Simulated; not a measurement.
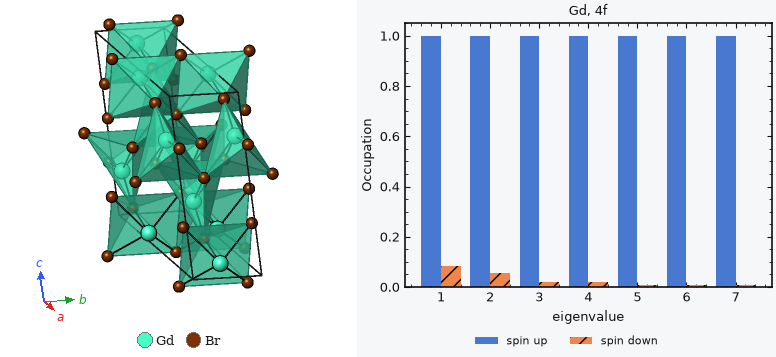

Eigenvalues of the local occupation matrix of the f shell (Löwdin-orthogonalised atomic projectors). The structure is drawn too.

System: Gd2Br3, space group C2/m, 10 atoms in the cell.

```
Gd Br
1.0
     8.23627   -1.99812    0.00000
     8.23627    1.99812    0.00000
    -5.27489    0.00000    9.41127
Gd Br
4 6
Direct
  0.41720 0.41720 0.04770
  0.58280 0.58280 0.95230
  0.13330 0.13330 0.28590
  0.86670 0.86670 0.71410
  0.95230 0.95230 0.26880
  0.04770 0.04770 0.73120
  0.77090 0.77090 0.88130
  0.22910 0.22910 0.11870
  0.65970 0.65970 0.51250
  0.34030 0.34030 0.48750
```

Level of theory: DFT PBEsol, scalar-relativistic, plane waves, PAW, spin-polarised, 6×6×2 k mesh, 420 eV cutoff, Gaussian smearing of 0.1 eV.

How many states of the shell are filled, counting eigenvalues over 0.6?

Answer. Counting eigenvalues over 0.6 as filled, Gd has 7 filled f states (f⁷), 7 up and 0 down; the eigenvalues sum to 7.2. The small eigenvalues come from mixing with neighbours' orbitals.

The run may have settled in a state above the lowest, so this need not be the ground state. The atoms aren't at rest in this cell (largest force 0.4 eV/Å), so the relaxed material can differ. The k mesh is coarse for this system. Spin-orbit coupling is left out, which matters for Gd. Open shells can settle in several states, and this one need not be the lowest.

Run time: the PBEsol single point behind this (10 atoms in its input) took 27 s (wall time) on 8 threads of Arm Neoverse V2, with a peak memory of 1.9 GiB. Command: `dft run input.yaml --threads 8 --pin off --max-ram 14336MiB --backend cpu --events-out ev --progress --plain --runs-dir out`. The host was shared, and the program was a development build.
